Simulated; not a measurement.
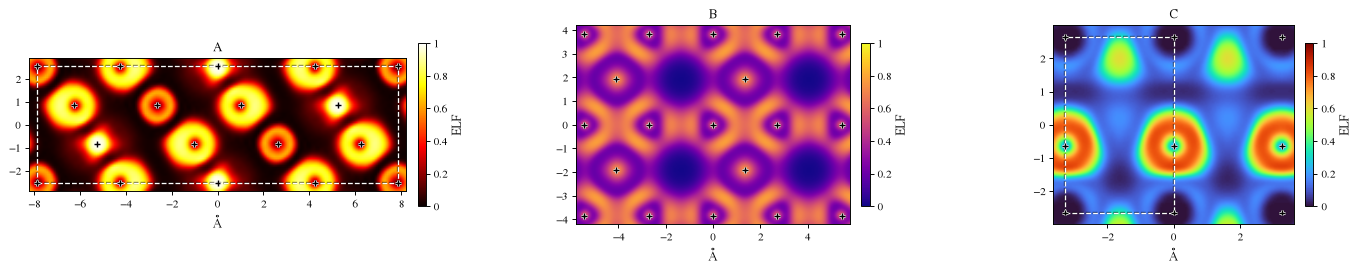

The electron localisation function of 3 systems, each on a plane through atoms (crosses mark nuclei in the plane).

Theory: DFT PBE, scalar-relativistic, plane waves, PAW.

System 1: NaCoO₂, the (110) plane of the conventional cell. Space group R-3m; a cell that goes back to a database of computed crystals (as listed there, or changed since), not necessarily the ambient phase; not relaxed (largest force 0.5 eV/Å); computed pressure about −4 GPa in this cell; the program warned that a starting moment wasn't kept; spin-polarised, but the moments vanished.

```yaml
crystal:
  lattice:
    - [2.93788, 0.00000, 0.00000]
    - [-1.46894, 2.54428, 0.00000]
    - [0.00000, 0.00000, 15.74279]
  atoms:
    - { symbol: Na, position: [0.00000, 0.00000, 0.00000] }
    - { symbol: Na, position: [0.66667, 0.33333, 0.33333] }
    - { symbol: Na, position: [0.33333, 0.66667, 0.66667] }
    - { symbol: Co, position: [0.33333, 0.66667, 0.16667] }
    - { symbol: Co, position: [0.00000, 0.00000, 0.50000] }
    - { symbol: Co, position: [0.66667, 0.33333, 0.83333] }
    - { symbol: O, position: [0.00000, 0.00000, 0.23059] }
    - { symbol: O, position: [0.66667, 0.33333, 0.56393] }
    - { symbol: O, position: [0.33333, 0.66667, 0.89726] }
    - { symbol: O, position: [0.66667, 0.33333, 0.10274] }
    - { symbol: O, position: [0.33333, 0.66667, 0.43607] }
    - { symbol: O, position: [0.00000, 0.00000, 0.76941] }
```

System 2: ZnO, the (100) plane of the conventional cell. Space group P6₃mc; a cell that goes back to a database of computed crystals (as listed there, or changed since), not necessarily the ambient phase.

System 3: Si₂Ni, the (011) plane of the conventional cell. Space group Fm-3m; computed without spin polarisation.

```xyz
12
Lattice="5.4431 0.0000 0.0000 0.0000 5.4431 0.0000 0.0000 0.0000 5.4431" Properties=species:S:1:pos:R:3 pbc="T T T"
Si    1.3608    1.3608    1.3608
Si    4.0823    4.0823    1.3608
Si    4.0823    1.3608    4.0823
Si    1.3608    4.0823    4.0823
Si    4.0823    1.3608    1.3608
Si    1.3608    4.0823    1.3608
Si    1.3608    1.3608    4.0823
Si    4.0823    4.0823    4.0823
Ni    0.0000    0.0000    0.0000
Ni    2.7215    2.7215    0.0000
Ni    2.7215    0.0000    2.7215
Ni    0.0000    2.7215    2.7215
```

Question: Which map belongs to which system?

Answer: Panel A is system 1, NaCoO₂: the plane holds Na, Co and O. Co–O (1.97 Å): the ELF peaks at about 0.85 in the valence shell of O, 0.7 Å from its nucleus, and is about 0.25 at the midpoint: no localised pair shows between them. Panel B is system 3, Si₂Ni: the plane holds Si and Ni. Si–Ni (2.36 Å): the ELF peaks at about 0.80 in the valence shell of Si, 0.9 Å from its nucleus, and is about 0.55 at the midpoint. Panel C is system 2, ZnO: the plane holds Zn and O. Zn–O (2.01 Å): the ELF peaks at about 0.85 in the valence shell of O, 0.6 Å from its nucleus, and is about 0.25 at the midpoint (no localised pair shows between them).

Wall time of the runs: PBE cell relaxation (2 runs, 3 to 4 atoms), 12 to 13 s each on 2 to 4 threads; PBE single point (4 atoms), 37 s on one thread. They ran on various Arm Neoverse processors. Launch command of the longest: `dft run input.yaml --threads 1 --pin off --max-ram 2560MiB --backend cpu --events-out ev --progress --plain --runs-dir out`. Each time covers all that its run computed. The hosts were shared, and the program was a development build.
